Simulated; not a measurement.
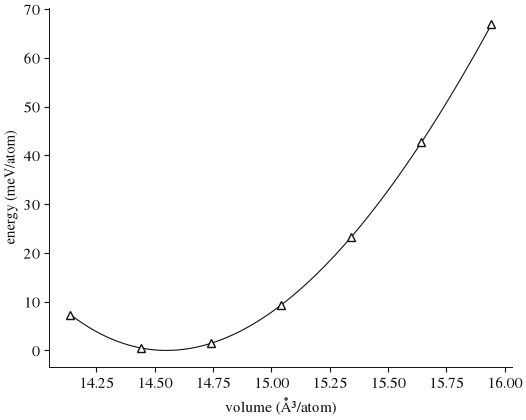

Plotted: energy against volume for Ge₂Mo, space group I4/mmm (No. 139).

Starting cell:
```
Mo Ge
1.0
    -1.66010    1.66010    4.09319
     1.66010   -1.66010    4.09319
     1.66010    1.66010   -4.09319
Mo Ge
1 2
Direct
  0.00000 0.00000 0.00000
  0.33833 0.33833 0.00000
  0.66167 0.66167 0.00000
```

Computed with an electronic-structure code: plane-wave DFT, no spin polarisation; energies at scaled volumes of the given cell, shape and fractions fixed, counted from the fit's minimum, third-order Birch-Murnaghan fit. Level: LDA.

| setting | value |
| --- | --- |
| k mesh | 11×11×11 |
| occupations | Fermi–Dirac |
| smearing width | 0.05 eV |
| potentials | built-in PAW |
| wave cutoff | 420 eV |
| density cutoff | 1680 eV |

This calculation gives: equilibrium volume 14.55 Å³/atom and bulk modulus 191 GPa.

Now the level changes from LDA to r2SCAN. The second calculation uses wave cutoff 500.0 eV. How do these quantities change?

The equilibrium volume rises from 14.55 to 15.04 Å³/atom (+3.4 %) and the bulk modulus falls from 191 to 180 GPa (−5.8 %).

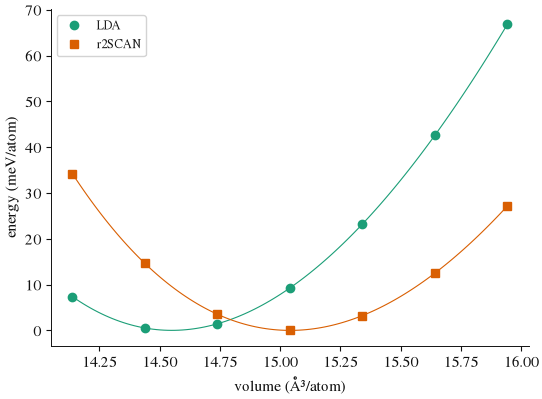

The two results together.

For both, limits of the calculation: the atomic fractions, and in a volume scan the shape, are frozen while scaling, which makes layered, chain and framework solids too stiff.

V0 and the bulk modulus come from third-order Birch–Murnaghan fits.

Wall times with 3 atoms in the input: LDA single point (7 runs), 3.8 to 5.4 s each; r2SCAN single point (7 runs), 14 to 26 s each; LDA equation of state, 30 s; r2SCAN equation of state, 2.1 min. They ran on 2 threads of AMD EPYC 7R43 (Zen 3) or Arm Neoverse V1. The times give a sense of scale, and aren't a controlled comparison. The hosts were shared, and the program was a development build.
